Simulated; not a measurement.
System: a slab cut from Al₃Ni₂ (slab content Al₉Ni₆), space group P-3m1 (No. 164).

The given structure:
```
CELL_PARAMETERS angstrom
4.00314 0.00000 0.00000
-2.00157 3.46682 0.00000
0.00000 0.00000 4.85946
ATOMIC_POSITIONS crystal
Al 0.00000 0.00000 0.00000
Al 0.33333 0.66667 0.64778
Al 0.66667 0.33333 0.35222
Ni 0.33333 0.66667 0.14557
Ni 0.66667 0.33333 0.85443
```

One of the inputs:
```
crystal:
  lattice:
    - [4.0031396356, 0.0, 0.0]
    - [-2.0015698178, 3.4668206193, 0.0]
    - [0.0, 0.0, 28.1421022229]
  atoms:
    - { symbol: Al, position: [0.3333333333, 0.6666666667, 0.2665046108] }
    - { symbol: Ni, position: [0.6666666667, 0.3333333333, 0.3021874401] }
    - { symbol: Al, position: [0.0, 0.0, 0.3273240368] }
    - { symbol: Ni, position: [0.3333333333, 0.6666666667, 0.3524606335] }
    - { symbol: Al, position: [0.6666666667, 0.3333333333, 0.3881434629] }
    - { symbol: Al, position: [0.3333333333, 0.6666666667, 0.439180574] }
    - { symbol: Ni, position: [0.6666666667, 0.3333333333, 0.4748634033] }
    - { symbol: Al, position: [0.0, 0.0, 0.5] }
    - { symbol: Ni, position: [0.3333333333, 0.6666666667, 0.5251365967] }
    - { symbol: Al, position: [0.6666666667, 0.3333333333, 0.560819426] }
    - { symbol: Al, position: [0.3333333333, 0.6666666667, 0.6118565371] }
    - { symbol: Ni, position: [0.6666666667, 0.3333333333, 0.6475393665] }
    - { symbol: Al, position: [0.0, 0.0, 0.6726759632] }
    - { symbol: Ni, position: [0.3333333333, 0.6666666667, 0.6978125599] }
    - { symbol: Al, position: [0.6666666667, 0.3333333333, 0.7334953892] }
basis:
  ecutwfc: 420
kpoints:
  mp_grid: { grid: [9, 9, 1] }
hamiltonian:
  xc: pbesol
scf:
  occupations: { method: gaussian, width: 0.1 }
output:
  forces: true
  eigenvalues: true
  write_density: true
  write_potential: true
  elf: true
  volumetric_format: npy
relax:
  adjacent_minimum: "off"
  f_tol: 0.02
  max_steps: 60
efield:
  axis: 3
  dipole_correction: true
  ramp_width: 0.04
```

Command:
```bash
dft run input.yaml --threads 2 --pin off --max-ram 5120MiB --backend cpu --events-out ev --progress --plain --runs-dir out
```

Calculation: spacing and rumpling of the atomic planes of a slab cut from the relaxed bulk cell along the Miller plane (conventional indices), bottom to top, after all atoms relax, plane waves with PAW datasets, Γ-centred k mesh. Level: PBEsol, no spin polarisation.

```json
{"setting": "space group in which the indices count", "value": "164"}
{"setting": "Miller index h", "value": "0"}
{"setting": "Miller index k", "value": "0"}
{"setting": "Miller index l", "value": "1"}
{"setting": "top plane", "value": "Al"}
{"setting": "bottom plane", "value": "Al"}
{"setting": "planes", "value": "15"}
{"setting": "surface cell", "value": "(1, 1)"}
{"setting": "slab thickness as cut", "value": "13.14 Å"}
{"setting": "vacuum", "value": "15 Å"}
{"setting": "surface area", "value": "13.88 Å²"}
{"setting": "surface a", "value": "4.003 Å"}
{"setting": "surface b", "value": "4.003 Å"}
{"setting": "surface angle", "value": "120 °"}
{"setting": "slab atoms", "value": "15"}
{"setting": "wave cutoff", "value": "420 eV"}
{"setting": "k mesh", "value": "9×9×1"}
{"setting": "occupations", "value": "Gaussian"}
{"setting": "smearing width", "value": "0.1 eV"}
{"setting": "boundary", "value": "dipole corrected"}
```

Describe the result: the spacing change of each pair of planes. The cases: 1–2; 2–3; 3–4; 4–5; 5–6; 6–7; 7–8; 8–9; 9–10; 10–11; 11–12; 12–13; 13–14; 14–15.

The least value, −0.088 Å, is that of 1–2 and 14–15, and the largest, 0.089 Å, that of 3–4 and 12–13. In rising order: 1–2 (−0.088), 14–15 (−0.088), 4–5 (−0.058), 11–12 (−0.058), 2–3 (−0.015), 13–14 (−0.015), 7–8 (−0.004), 8–9 (−0.004), 6–7 (0.010), 9–10 (0.010), 5–6 (0.026), 10–11 (0.026), 3–4 (0.089), 12–13 (0.089), in Å. The spacing to next, in Å, is 0.916 for 1–2, 0.692 for 2–3, 0.796 for 3–4, 0.947 for 4–5, 1.462 for 5–6, 1.014 for 6–7, 0.704 for 7–8, 0.704 for 8–9, 1.014 for 9–10, 1.462 for 10–11, 0.947 for 11–12, 0.796 for 12–13, 0.692 for 13–14 and 0.916 for 14–15. The content of the two planes is Al and Ni for 1–2, Ni and Al for 2–3, Al and Ni for 3–4, Ni and Al for 4–5, Al and Al for 5–6, Al and Ni for 6–7, Ni and Al for 7–8, Al and Ni for 8–9, Ni and Al for 9–10, Al and Al for 10–11, Al and Ni for 11–12, Ni and Al for 12–13, Al and Ni for 13–14 and Ni and Al for 14–15.

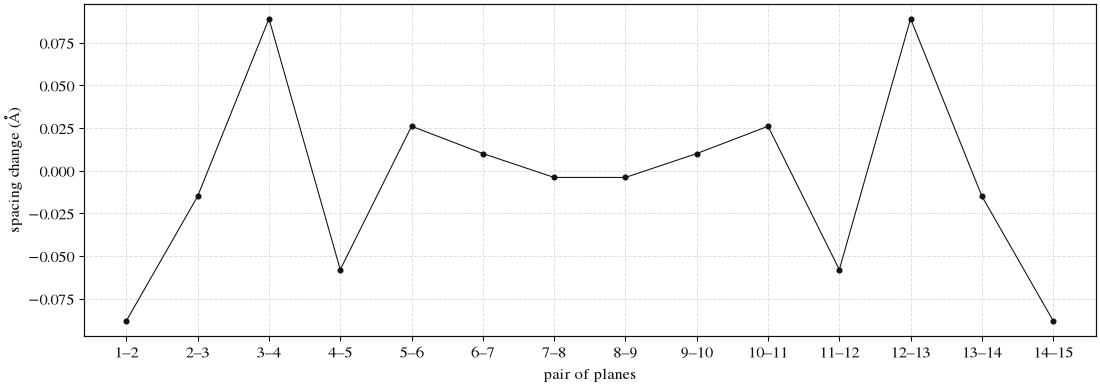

Caveats: no spin polarisation, a magnetic state may lie lower; xc potential rough in thin density.

Wall-clock times, where recorded: PBEsol single point (2 runs, 5 to 15 atoms), 6.6 to 72 s each; PBEsol relaxation (15 atoms), 3.4 min. They ran on 2 threads of AMD EPYC (Zen 3). Each time covers all that its run computed. The hosts were shared, and the program was a development build.
